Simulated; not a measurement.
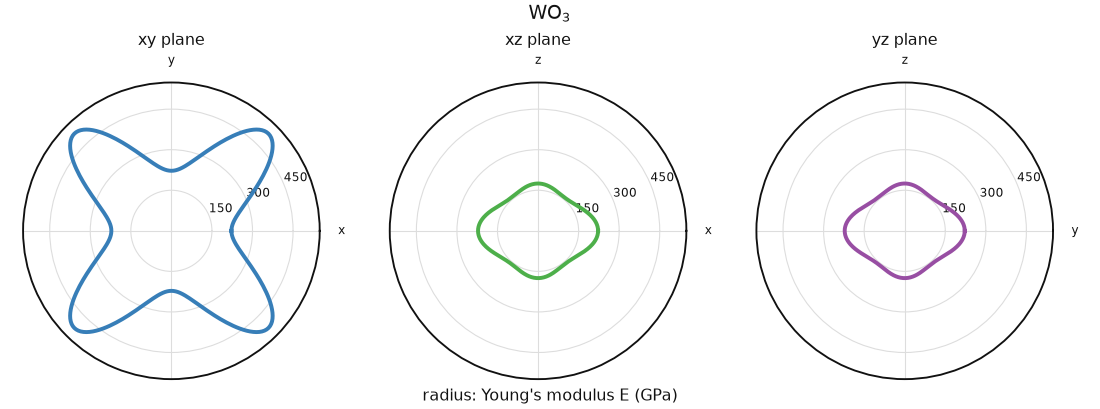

The plot gives the computed Young's modulus as a function of direction in the xy, xz and yz planes for WO₃, space group P4/nmm (No. 129).

Structure:
```
CELL_PARAMETERS angstrom
5.31474 0.00000 0.00000
0.00000 5.31474 0.00000
0.00000 0.00000 3.93252
ATOMIC_POSITIONS crystal
W 0.50000 0.00000 0.93563
W 0.00000 0.50000 0.06437
O 0.25000 0.75000 0.00000
O 0.75000 0.75000 0.00000
O 0.75000 0.25000 0.00000
O 0.25000 0.25000 0.00000
O 0.50000 0.00000 0.48940
O 0.00000 0.50000 0.51060
```

Calculation: elastic stress-strain coefficients at zero temperature from small strains of the given cell, Voigt order xx yy zz yz xz xy, Cartesian axes of the cell vectors; plane waves with PAW datasets, Γ-centred k mesh. Level: PBEsol, no spin polarisation.

wave cutoff 420 eV; k mesh 8×8×10; occupations fixed; ions relaxed; strain amplitude 0.002.

This calculation gives: bulk modulus 174.4 GPa, shear modulus 97.3 GPa, least Young's modulus over all directions 157.5 GPa and largest 507.9 GPa.

Now the level changes from PBEsol to PBE, and the cell is that level's own (14.33 against 13.88 Å³/atom). What happens?

The bulk modulus falls from 174.4 to 140.4 GPa (−19 %), the shear modulus falls from 97.3 to 86.7 GPa (−11 %), the least Young's modulus over all directions falls from 157.5 to 107.0 GPa (−32 %) and the largest falls from 507.9 to 462.8 GPa (−8.9 %).

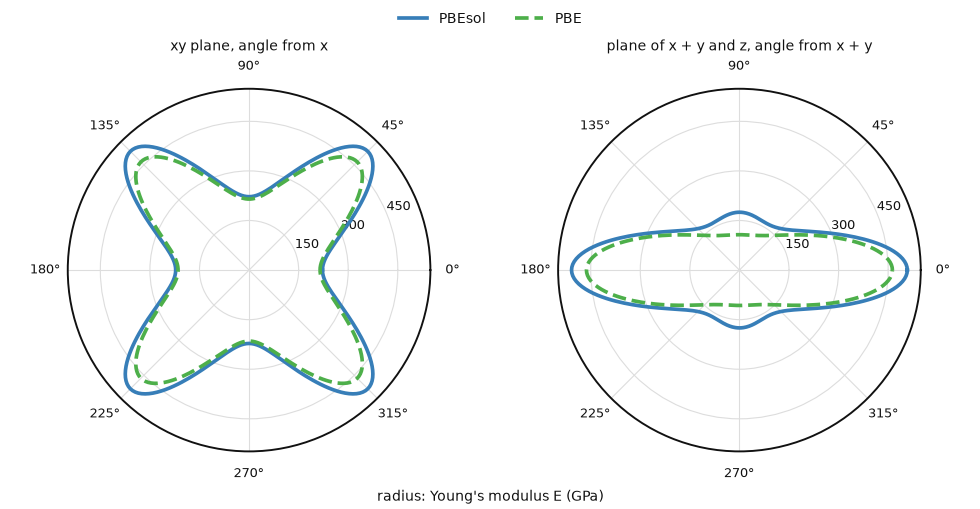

The two results together.

For both, limits of the calculation: a crossing between the sampled k points may be missed; cell is a saddle point at the zone centre.

Wall-clock times with 8 atoms in the input: PBEsol elastic-constant run, 5.4 min; PBE elastic-constant run, 6.2 min. They ran on 2 threads of Intel Xeon 6975P-C (Granite Rapids). Launch command: `dft run input.yaml --threads 2 --pin off --max-ram 7168MiB --backend cpu --events-out ev --progress --plain --runs-dir out`. The times give a sense of scale, and aren't a controlled comparison. The hosts were shared, and the program was a development build.
